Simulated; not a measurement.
# Co₄H: what the fields show

Input

```
crystal:
  lattice:
    - [2.5171966704, 0.0, 0.0]
    - [-1.2585983352, 2.1799562629, 0.0]
    - [0.0, 0.0, 8.09399913]
  atoms:
    - { symbol: Co, position: [0.3333333333, 0.6666666667, 0.86585528], spin: 4.5 }
    - { symbol: Co, position: [0.3333333333, 0.6666666667, 0.37679535], spin: 4.5 }
    - { symbol: Co, position: [0.6666666667, 0.3333333333, 0.13414472], spin: 4.5 }
    - { symbol: Co, position: [0.6666666667, 0.3333333333, 0.62320465], spin: 4.5 }
    - { symbol: H, position: [0.0, 0.0, 0.0] }
basis:
  ecutwfc: 420
kpoints:
  mp_grid: { grid: [18, 18, 6] }
hamiltonian:
  xc: pbesol
scf:
  occupations: { method: gaussian, width: 0.1 }
  lower_state_search: "off"
output:
  forces: true
  stress: true
  eigenvalues: true
  populations: true
  write_density: true
  write_potential: true
  elf: true
  volumetric_format: npy
magnetization:
  spin_polarized: true
```

Run with:

```sh
dft run input.yaml --threads 1 --pin off --max-ram 2560MiB --backend cpu --events-out ev --progress --plain --runs-dir out
```

Below, planes, directions and counts refer to the conventional cell (a = 2.52 Å, b = 2.52 Å, c = 8.09 Å, α = 90.00°, β = 90.00°, γ = 120.00°).

Space group P-3m1; a cell that goes back to a database of computed crystals (as listed there, or changed since), not necessarily the ambient phase; computed pressure about −6 GPa in this cell; spin-polarised.

Method: DFT PBEsol, scalar-relativistic, plane waves, PAW.

In a PAW calculation such maps are meaningful between the atoms, not at the nuclei.

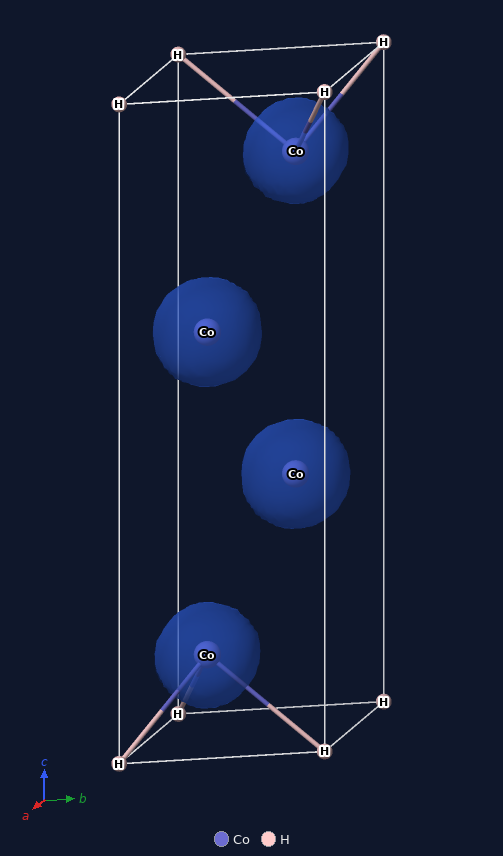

Figure 1. Isosurfaces of the spin density at +0.3 (blue) and −0.3 e/Å³ (red), seen at an oblique angle. Sticks mark near contacts.

Where is the spin, and how is it ordered?

Answer. The largest spin moments sit on Co: +1.7 μB (×2) and +1.4 μB (×2) in one cell of 5 atoms: parallel moments (a ferromagnetic arrangement) in this solution. The cell of the calculation (5 atoms) carries 6.0 μB of net spin moment. Only one sign reaches the isovalue.

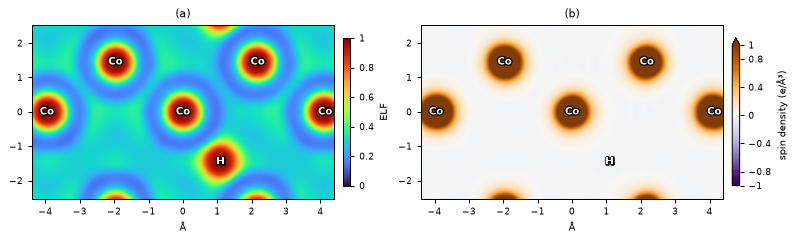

Figure 2. (a) electron localisation function; (b) spin density on the (110) plane of the conventional cell.

Interpret the plot.

Answer.
- The plane passes through Co and H nuclei.
- Co–H (1.81 Å): the ELF climbs to about 0.95 towards the hydrogen.
- The features right at Co lie inside the PAW spheres, where the map follows smoothed inner orbitals and isn't to be read closely.

Does the calculation make it a metal, or give it a gap?

Answer. It is gapless in this calculation (a metal or semimetal).

Timing: the PBEsol single point behind this (5 atoms in its input) took 82 s of wall time on one thread of Arm Neoverse V2, with a peak memory of 0.81 GiB. The host was shared with other jobs. The program was a development build.
